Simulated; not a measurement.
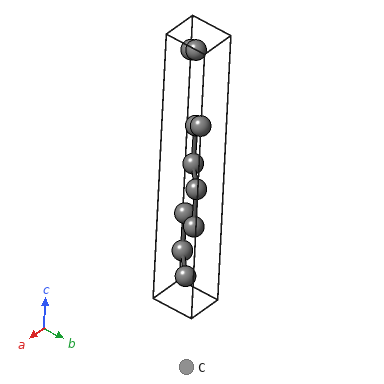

System: C, space group R-3m (No. 166). The picture shows the cell.

The given structure:
```yaml
crystal:
  lattice:
    - [-2.51134, 0.00000, 0.00000]
    - [-1.25567, -2.17488, 0.00000]
    - [1.25567, 0.72496, 10.33600]
  atoms:
    - { symbol: C, position: [0.02482, 0.02482, 0.87415] }
    - { symbol: C, position: [0.97518, 0.97518, 0.72525] }
    - { symbol: C, position: [0.10870, 0.10870, 0.12579] }
    - { symbol: C, position: [0.89130, 0.89130, 0.47361] }
    - { symbol: C, position: [0.15837, 0.15837, 0.27481] }
    - { symbol: C, position: [0.84163, 0.84163, 0.32459] }
    - { symbol: C, position: [0.37485, 0.37485, 0.92426] }
    - { symbol: C, position: [0.62515, 0.62515, 0.67514] }
    - { symbol: C, position: [0.42533, 0.42533, 0.07570] }
    - { symbol: C, position: [0.57467, 0.57467, 0.52370] }
```

Method: rigid slide of a crystal across a plane by tilting cell vector c, one fault a cell, unrelaxed, by plane-wave density functional theory with PAW datasets, free energies less that of the undisturbed cell; scalar-relativistic. Level: r2SCAN, no spin polarisation.

wave cutoff 500 eV; k mesh 10×10×3; occupations Gaussian; smearing width 0.05 eV; k shift (0, 0, 0) (mesh steps); start relaxed; height of the cut 0 (fraction of cell vector c); slip vector (1, 1) (multiples of cell vectors a and b).

What does the calculation give for the fault energy against slip? The slip takes the values 0.0000, 0.0833, 0.1667, 0.2500, 0.3333, 0.4167, 0.5000, 0.5833, 0.6667, 0.7500, 0.8333, 0.9167.

The highest fault energy among the points, a lower bound to the barrier to rigid slip along this vector, is 14500 mJ/m² at slip 0.333; a local minimum of 13000 mJ/m² at slip 0.5 lies on this line, which needn't make it a metastable fault. The spacing at cut is 1.56 Å.

```json
{"slip (fraction of the slip vector)": "0.0000", "fault energy (mJ/m²)": "0.0"}
{"slip (fraction of the slip vector)": "0.0833", "fault energy (mJ/m²)": "1514.3"}
{"slip (fraction of the slip vector)": "0.1667", "fault energy (mJ/m²)": "5867.7"}
{"slip (fraction of the slip vector)": "0.2500", "fault energy (mJ/m²)": "11674.7"}
{"slip (fraction of the slip vector)": "0.3333", "fault energy (mJ/m²)": "14507.9"}
{"slip (fraction of the slip vector)": "0.4167", "fault energy (mJ/m²)": "13580.6"}
{"slip (fraction of the slip vector)": "0.5000", "fault energy (mJ/m²)": "12966.1"}
{"slip (fraction of the slip vector)": "0.5833", "fault energy (mJ/m²)": "13538.8"}
{"slip (fraction of the slip vector)": "0.6667", "fault energy (mJ/m²)": "14453.8"}
{"slip (fraction of the slip vector)": "0.7500", "fault energy (mJ/m²)": "11658.2"}
{"slip (fraction of the slip vector)": "0.8333", "fault energy (mJ/m²)": "5865.3"}
{"slip (fraction of the slip vector)": "0.9167", "fault energy (mJ/m²)": "1514.0"}
```

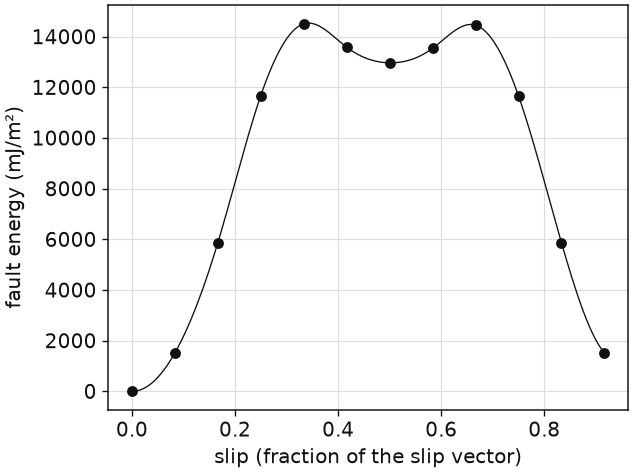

Keep in mind: gap closes along the scan on a mesh chosen for the insulator; odd k mesh can miss points on the zone edge.

Timing: 12 of the runs behind this (r2SCAN single point; inputs of 10 atoms) took 8.2 to 18 s of wall time each (median 15 s), on 2 threads of Intel Xeon Platinum 8375C (Ice Lake). Launch command: `dft run input.yaml --threads 2 --pin off --max-ram 5120MiB --backend cpu --events-out ev --progress --plain --runs-dir out`. The hosts were shared with other jobs. The program was a development build.
